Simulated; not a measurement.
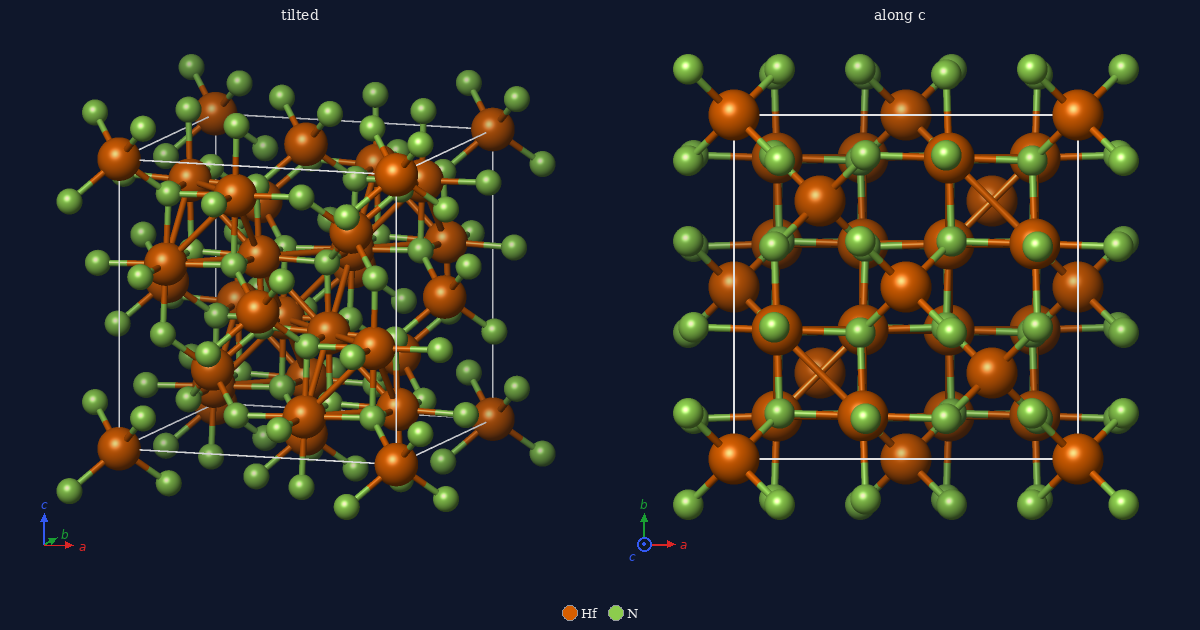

Shown here is a ball-and-stick view of the crystal, taken slightly off an axis and along the c axis. The edges of the conventional unit cell are marked. A few atoms beyond the faces are included.

Hf3N4, space group Fd-3m (No. 227), a = 9.09 Å, b = 9.09 Å, c = 9.09 Å, α = 90.00°, β = 90.00°, γ = 90.00°.

The calculation used DFT PBEsol, scalar-relativistic, plane waves, PAW, with an energy cutoff of 420 eV, k-points about 0.20 Å⁻¹ apart, Gaussian smearing of 0.02 eV, no spin polarisation.

Is it conducting or gapped at this level?

Answer. A semiconductor at this level, with a gap of 0.83 eV on the k-mesh (the true edges may lie between mesh points, so the gap can be somewhat smaller).

The structure was taken from a structure listed in the Materials Project. The cell was then strained or its atoms displaced on purpose. The atoms were relaxed in a fixed cell with DFT PBEsol, scalar-relativistic, plane waves, PAW.

At this level of theory the run's own cell isn't at rest (stretched, at -6 GPa), so its distances can differ from those at equilibrium, the more so the softer the solid.

The PBEsol relaxation behind this (14 atoms in its input) needed 8.4 s of wall time on 4 threads of virtual AMD Turin (Zen 5), with a peak memory of 0.95 GiB. Command: `dft run input.yaml --threads 4 --pin off --max-ram 10240MiB --backend cpu --events-out ev --progress --plain --runs-dir out`. The host was shared with other jobs. The program was a development build.
